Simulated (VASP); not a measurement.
**Optical-spectrum calculation of AlP (part 2 of 3)**

Continued. System: AlP (F-43m, 2 atoms in the cell). Method: Kohn-Sham DFT of a periodic cell, PBEsol, VASP PAW PBE potentials, recommended, no spin polarisation (VASP 6.6.1); cutoff 520 eV, 8×8×8 k-mesh, Gaussian smearing of 0.1 eV. The structure derives from an entry of the Crystallography Open Database. It belongs to a series of runs on one base structure; here: volume scaled by 1.25.

Geometry of the input (Å; fractional positions):
```
0.0000  2.9360  2.9360
2.9360  0.0000  2.9360
2.9360  2.9360  0.0000
P  0.7500  0.7500  0.7500
Al 0.0000  0.0000  0.0000
```

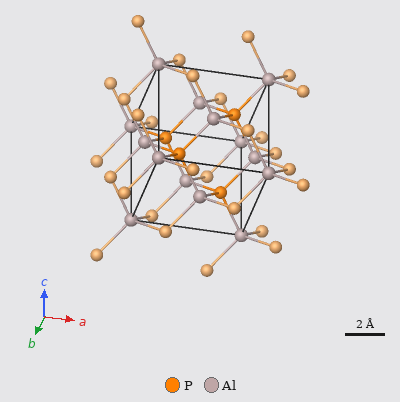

The structure (ball-and-stick view of the cell 4 times as large as that of the calculation, set on its symmetry axes, seen at an oblique angle; neighbours outside the cell are drawn fainter).

Parts of OUTCAR, continued:
```
  frequency dependent IMAGINARY DIELECTRIC FUNCTION (independent particle, no local field effects) density-density
     E(ev)      X         Y         Z        XY        YZ        ZX
  --------------------------------------------------------------------------------------------------------------
     0.00000     0.00000     0.00000     0.00000     0.00000     0.00000     0.00000
     0.71760     0.15572     0.15572     0.15572     0.00000     0.00000     0.00000
     1.43520     2.49885     2.49885     2.49885     0.00000     0.00000     0.00000
     2.15279     2.26536     2.26536     2.26536     0.00000     0.00000     0.00000
     2.87039     6.31693     6.31693     6.31693     0.00000    -0.00000     0.00000
     3.58799    20.74779    20.74779    20.74779    -0.00000    -0.00000     0.00000
     4.30559    11.28614    11.28614    11.28614    -0.00000     0.00000     0.00000
     5.02318    14.37758    14.37758    14.37758    -0.00000     0.00000     0.00000
     5.74078     5.28487     5.28487     5.28487    -0.00000    -0.00000     0.00000
     6.45838     4.59540     4.59540     4.59540     0.00000     0.00000     0.00000
     7.17598     3.16544     3.16544     3.16544    -0.00000     0.00000     0.00000
     7.89357     2.31705     2.31705     2.31705     0.00000     0.00000     0.00000
     8.61117     1.21641     1.21641     1.21641     0.00000     0.00000     0.00000
     9.32877     1.34808     1.34808     1.34808     0.00000     0.00000     0.00000
    10.04637     0.59754     0.59754     0.59754     0.00000     0.00000     0.00000
    10.76396     0.62778     0.62778     0.62778     0.00000     0.00000     0.00000
    11.48156     0.47047     0.47047     0.47047     0.00000     0.00000     0.00000
    12.19916     0.42262     0.42262     0.42262     0.00000     0.00000     0.00000
    12.91676     0.34761     0.34761     0.34761     0.00000     0.00000     0.00000
    13.63435     0.33974     0.33974     0.33974     0.00000     0.00000     0.00000
    14.35195     0.23585     0.23585     0.23585     0.00000     0.00000     0.00000
    15.06955     0.18298     0.18298     0.18298     0.00000     0.00000     0.00000
    15.78715     0.20485     0.20485     0.20485     0.00000     0.00000     0.00000
    16.50474     0.12763     0.12763     0.12763     0.00000     0.00000     0.00000
    17.22234     0.10049     0.10049     0.10049     0.00000     0.00000     0.00000
    17.93994     0.10009     0.10009     0.10009     0.00000     0.00000     0.00000
    18.65754     0.09978     0.09978     0.09978     0.00000     0.00000     0.00000
    19.37514     0.08499     0.08499     0.08499     0.00000     0.00000     0.00000
    20.09273     0.05666     0.05666     0.05666     0.00000     0.00000     0.00000
    20.81033     0.05458     0.05458     0.05458     0.00000     0.00000     0.00000
    21.52793     0.05571     0.05571     0.05571     0.00000     0.00000     0.00000
    22.24553     0.04177     0.04177     0.04177     0.00000     0.00000     0.00000
    22.96312     0.03038     0.03038     0.03038     0.00000     0.00000     0.00000
    23.68072     0.02840     0.02840     0.02840     0.00000     0.00000     0.00000
    24.39832     0.02764     0.02764     0.02764     0.00000     0.00000     0.00000
    25.11592     0.01721     0.01721     0.01721     0.00000     0.00000     0.00000
    25.83351     0.01979     0.01979     0.01979     0.00000     0.00000     0.00000
    26.55111     0.01672     0.01672     0.01672     0.00000     0.00000     0.00000
    27.26871     0.01880     0.01880     0.01880     0.00000     0.00000     0.00000
    27.98631     0.01596     0.01596     0.01596     0.00000     0.00000     0.00000
    28.70390     0.01367     0.01367     0.01367     0.00000     0.00000     0.00000
    29.42150     0.01236     0.01236     0.01236     0.00000     0.00000     0.00000
    30.13910     0.01245     0.01245     0.01245     0.00000     0.00000     0.00000
    30.85670     0.01167     0.01167     0.01167     0.00000     0.00000     0.00000
    31.57429     0.01062     0.01062     0.01062     0.00000     0.00000     0.00000
    32.29189     0.00870     0.00870     0.00870     0.00000     0.00000     0.00000
    33.00949     0.01040     0.01040     0.01040     0.00000     0.00000     0.00000
    33.72709     0.01244     0.01244     0.01244     0.00000     0.00000     0.00000
    34.44468     0.01138     0.01138     0.01138     0.00000     0.00000     0.00000
    35.16228     0.01295     0.01295     0.01295     0.00000     0.00000     0.00000
    35.87988     0.01101     0.01101     0.01101     0.00000     0.00000     0.00000
    36.59748     0.00834     0.00834     0.00834     0.00000     0.00000     0.00000
    37.31508     0.00972     0.00972     0.00972     0.00000     0.00000     0.00000
    38.03267     0.00663     0.00663     0.00663     0.00000     0.00000     0.00000
    38.75027     0.00642     0.00642     0.00642     0.00000     0.00000     0.00000
    39.46787     0.00773     0.00773     0.00773     0.00000     0.00000     0.00000
    40.18547     0.00732     0.00732     0.00732     0.00000     0.00000     0.00000
    40.90306     0.00623     0.00623     0.00623     0.00000     0.00000     0.00000
    41.62066     0.00765     0.00765     0.00765     0.00000     0.00000     0.00000
    42.33826     0.00780     0.00780     0.00780     0.00000     0.00000     0.00000
    43.05586     0.00623     0.00623     0.00623     0.00000     0.00000     0.00000
    43.77345     0.00665     0.00665     0.00665     0.00000     0.00000     0.00000
    44.49105     0.00775     0.00775     0.00775     0.00000     0.00000     0.00000
    45.20865     0.00623     0.00623     0.00623     0.00000     0.00000     0.00000
    45.92625     0.00448     0.00448     0.00448     0.00000     0.00000     0.00000
    46.64384     0.00579     0.00579     0.00579     0.00000     0.00000     0.00000
    47.36144     0.00534     0.00534     0.00534     0.00000     0.00000     0.00000
    48.07904     0.00473     0.00473     0.00473     0.00000     0.00000     0.00000
    48.79664     0.00449     0.00449     0.00449     0.00000     0.00000     0.00000
    49.51423     0.00356     0.00356     0.00356     0.00000     0.00000     0.00000
    50.23183     0.00494     0.00494     0.00494     0.00000     0.00000     0.00000
    50.94943     0.00294     0.00294     0.00294     0.00000     0.00000     0.00000
    51.66703     0.00367     0.00367     0.00367     0.00000     0.00000     0.00000
    52.38462     0.00214     0.00214     0.00214     0.00000     0.00000     0.00000
    53.10222     0.00145     0.00145     0.00145     0.00000     0.00000     0.00000
    53.81982     0.00249     0.00249     0.00249     0.00000     0.00000     0.00000
    54.53742     0.00172     0.00172     0.00172     0.00000     0.00000     0.00000
    55.25502     0.00189     0.00189     0.00189     0.00000     0.00000     0.00000
    55.97261     0.00145     0.00145     0.00145     0.00000     0.00000     0.00000
    56.69021     0.00202     0.00202     0.00202     0.00000     0.00000     0.00000
    57.40781     0.00152     0.00152     0.00152     0.00000     0.00000     0.00000
    58.12541     0.00056     0.00056     0.00056     0.00000     0.00000     0.00000
    58.84300     0.00032     0.00032     0.00032     0.00000     0.00000     0.00000
    59.56060     0.00024     0.00024     0.00024     0.00000     0.00000     0.00000
    60.27820     0.00022     0.00022     0.00022     0.00000     0.00000     0.00000
    60.99580     0.00020     0.00020     0.00020     0.00000     0.00000     0.00000
    61.71339     0.00019     0.00019     0.00019     0.00000     0.00000     0.00000
    62.43099     0.00019     0.00019     0.00019     0.00000     0.00000     0.00000
    63.14859     0.00018     0.00018     0.00018     0.00000     0.00000     0.00000
    63.86619     0.00017     0.00017     0.00017     0.00000     0.00000     0.00000
    64.58378     0.00016     0.00016     0.00016     0.00000     0.00000     0.00000
    65.30138     0.00016     0.00016     0.00016     0.00000     0.00000     0.00000
    66.01898     0.00015     0.00015     0.00015     0.00000     0.00000     0.00000
    66.73658     0.00015     0.00015     0.00015     0.00000     0.00000     0.00000
    67.45417     0.00014     0.00014     0.00014     0.00000     0.00000     0.00000
    68.17177     0.00014     0.00014     0.00014     0.00000     0.00000     0.00000
    68.88937     0.00013     0.00013     0.00013     0.00000     0.00000     0.00000
    69.60697     0.00013     0.00013     0.00013     0.00000     0.00000     0.00000
    70.32456     0.00012     0.00012     0.00012     0.00000     0.00000     0.00000
    71.04216     0.00012     0.00012     0.00012     0.00000     0.00000     0.00000

  frequency dependent      REAL DIELECTRIC FUNCTION (independent particle, no local field effects) density-density
     E(ev)        X           Y           Z          XY          YZ          ZX
  --------------------------------------------------------------------------------------------------------------
     0.00000    10.50991    10.50991    10.50991     0.00000     0.00000     0.00000
     0.71760    11.00173    11.00173    11.00173    -0.00000     0.00000     0.00000
     1.43520    12.51107    12.51107    12.51107    -0.00000    -0.00000     0.00000
     2.15279    16.62256    16.62256    16.62256    -0.00000    -0.00000     0.00000
     2.87039    11.60812    11.60812    11.60812    -0.00000     0.00000     0.00000
     3.58799    14.36894    14.36894    14.36894     0.00000     0.00000     0.00000
     4.30559     0.33599     0.33599     0.33599    -0.00000    -0.00000    -0.00000
     5.02318     0.19411     0.19411     0.19411     0.00000    -0.00000     0.00000
     5.74078    -5.55142    -5.55142    -5.55142     0.00000     0.00000    -0.00000
     6.45838    -5.22063    -5.22063    -5.22063     0.00000     0.00000     0.00000
     7.17598    -2.42987    -2.42987    -2.42987    -0.00000    -0.00000    -0.00000
     7.89357    -3.20515    -3.20515    -3.20515     0.00000     0.00000    -0.00000
     8.61117    -2.74600    -2.74600    -2.74600     0.00000    -0.00000    -0.00000
     9.32877    -1.55252    -1.55252    -1.55252     0.00000     0.00000    -0.00000
    10.04637    -1.59929    -1.59929    -1.59929    -0.00000    -0.00000    -0.00000
    10.76396    -1.16620    -1.16620    -1.16620     0.00000    -0.00000    -0.00000
    11.48156    -0.62287    -0.62287    -0.62287     0.00000    -0.00000    -0.00000
    12.19916    -0.45239    -0.45239    -0.45239     0.00000    -0.00000    -0.00000
    12.91676    -0.34081    -0.34081    -0.34081    -0.00000    -0.00000    -0.00000
    13.63435    -0.20043    -0.20043    -0.20043     0.00000    -0.00000    -0.00000
    14.35195    -0.14680    -0.14680    -0.14680     0.00000    -0.00000    -0.00000
    15.06955     0.01146     0.01146     0.01146     0.00000    -0.00000    -0.00000
    15.78715     0.12066     0.12066     0.12066    -0.00000    -0.00000    -0.00000
    16.50474     0.16639     0.16639     0.16639     0.00000    -0.00000    -0.00000
    17.22234     0.20914     0.20914     0.20914    -0.00000    -0.00000    -0.00000
    17.93994     0.31418     0.31418     0.31418    -0.00000    -0.00000    -0.00000
    18.65754     0.37194     0.37194     0.37194     0.00000     0.00000    -0.00000
    19.37514     0.40035     0.40035     0.40035     0.00000    -0.00000    -0.00000
    20.09273     0.43995     0.43995     0.43995     0.00000    -0.00000    -0.00000
    20.81033     0.48868     0.48868     0.48868    -0.00000    -0.00000    -0.00000
    21.52793     0.51856     0.51856     0.51856     0.00000    -0.00000    -0.00000
    22.24553     0.54840     0.54840     0.54840     0.00000    -0.00000    -0.00000
    22.96312     0.58588     0.58588     0.58588     0.00000    -0.00000    -0.00000
    23.68072     0.61102     0.61102     0.61102     0.00000    -0.00000    -0.00000
    24.39832     0.62559     0.62559     0.62559     0.00000    -0.00000    -0.00000
    25.11592     0.65567     0.65567     0.65567     0.00000    -0.00000    -0.00000
    25.83351     0.67671     0.67671     0.67671    -0.00000     0.00000    -0.00000
    26.55111     0.69724     0.69724     0.69724     0.00000     0.00000    -0.00000
    27.26871     0.71301     0.71301     0.71301     0.00000    -0.00000    -0.00000
    27.98631     0.73028     0.73028     0.73028     0.00000    -0.00000    -0.00000
    28.70390     0.74620     0.74620     0.74620     0.00000    -0.00000    -0.00000
    29.42150     0.75859     0.75859     0.75859     0.00000    -0.00000    -0.00000
    30.13910     0.76778     0.76778     0.76778     0.00000    -0.00000    -0.00000
    30.85670     0.78394     0.78394     0.78394     0.00000    -0.00000    -0.00000
    31.57429     0.78999     0.78999     0.78999     0.00000    -0.00000    -0.00000
    32.29189     0.80307     0.80307     0.80307     0.00000    -0.00000    -0.00000
    33.00949     0.81163     0.81163     0.81163     0.00000    -0.00000    -0.00000
    33.72709     0.81936     0.81936     0.81936     0.00000    -0.00000    -0.00000
    34.44468     0.82692     0.82692     0.82692     0.00000     0.00000    -0.00000
    35.16228     0.83221     0.83221     0.83221     0.00000    -0.00000    -0.00000
    35.87988     0.83603     0.83603     0.83603    -0.00000    -0.00000    -0.00000
    36.59748     0.84393     0.84393     0.84393     0.00000    -0.00000    -0.00000
    37.31508     0.85002     0.85002     0.85002    -0.00000    -0.00000    -0.00000
    38.03267     0.85597     0.85597     0.85597     0.00000    -0.00000    -0.00000
    38.75027     0.86171     0.86171     0.86171    -0.00000     0.00000    -0.00000
    39.46787     0.86744     0.86744     0.86744    -0.00000     0.00000    -0.00000
    40.18547     0.87137     0.87137     0.87137     0.00000    -0.00000    -0.00000
    40.90306     0.87706     0.87706     0.87706     0.00000    -0.00000    -0.00000
    41.62066     0.88092     0.88092     0.88092     0.00000    -0.00000    -0.00000
    42.33826     0.88294     0.88294     0.88294     0.00000    -0.00000    -0.00000
    43.05586     0.88763     0.88763     0.88763     0.00000    -0.00000    -0.00000
    43.77345     0.89202     0.89202     0.89202    -0.00000    -0.00000    -0.00000
    44.49105     0.89405     0.89405     0.89405     0.00000    -0.00000    -0.00000
    45.20865     0.89729     0.89729     0.89729     0.00000    -0.00000    -0.00000
    45.92625     0.90066     0.90066     0.90066     0.00000    -0.00000    -0.00000
    46.64384     0.90435     0.90435     0.90435     0.00000     0.00000    -0.00000
    47.36144     0.90610     0.90610     0.90610     0.00000    -0.00000    -0.00000
    48.07904     0.90940     0.90940     0.90940     0.00000    -0.00000    -0.00000
    48.79664     0.91140     0.91140     0.91140     0.00000    -0.00000    -0.00000
    49.51423     0.91398     0.91398     0.91398     0.00000    -0.00000    -0.00000
    50.23183     0.91630     0.91630     0.91630     0.00000    -0.00000    -0.00000
    50.94943     0.91826     0.91826     0.91826     0.00000    -0.00000    -0.00000
    51.66703     0.92058     0.92058     0.92058     0.00000    -0.00000    -0.00000
    52.38462     0.92126     0.92126     0.92126     0.00000    -0.00000    -0.00000
    53.10222     0.92495     0.92495     0.92495     0.00000    -0.00000    -0.00000
    53.81982     0.92579     0.92579     0.92579     0.00000    -0.00000    -0.00000
    54.53742     0.92922     0.92922     0.92922     0.00000    -0.00000    -0.00000
    55.25502     0.93050     0.93050     0.93050    -0.00000    -0.00000    -0.00000
    55.97261     0.93233     0.93233     0.93233     0.00000    -0.00000    -0.00000
    56.69021     0.93381     0.93381     0.93381     0.00000     0.00000    -0.00000
    57.40781     0.93460     0.93460     0.93460     0.00000    -0.00000    -0.00000
    58.12541     0.93674     0.93674     0.93674     0.00000    -0.00000    -0.00000
    58.84300     0.93862     0.93862     0.93862     0.00000    -0.00000    -0.00000
    59.56060     0.94047     0.94047     0.94047     0.00000    -0.00000    -0.00000
    60.27820     0.94210     0.94210     0.94210     0.00000    -0.00000    -0.00000
    60.99580     0.94361     0.94361     0.94361     0.00000    -0.00000    -0.00000
    61.71339     0.94504     0.94504     0.94504     0.00000    -0.00000    -0.00000
    62.43099     0.94640     0.94640     0.94640     0.00000    -0.00000    -0.00000
    63.14859     0.94770     0.94770     0.94770     0.00000    -0.00000    -0.00000
    63.86619     0.94895     0.94895     0.94895     0.00000    -0.00000    -0.00000
    64.58378     0.95014     0.95014     0.95014     0.00000    -0.00000    -0.00000
    65.30138     0.95129     0.95129     0.95129     0.00000    -0.00000    -0.00000
    66.01898     0.95240     0.95240     0.95240     0.00000    -0.00000    -0.00000
    66.73658     0.95347     0.95347     0.95347     0.00000    -0.00000    -0.00000
    67.45417     0.95449     0.95449     0.95449     0.00000    -0.00000    -0.00000
    68.17177     0.95549     0.95549     0.95549     0.00000    -0.00000    -0.00000
    68.88937     0.95645     0.95645     0.95645     0.00000    -0.00000    -0.00000
    69.60697     0.95737     0.95737     0.95737     0.00000    -0.00000    -0.00000
    70.32456     0.95827     0.95827     0.95827     0.00000    -0.00000    -0.00000
    71.04216     0.95914     0.95914     0.95914     0.00000    -0.00000    -0.00000
```

Command: `mpirun -np 1 vasp_std > vasp.out`.
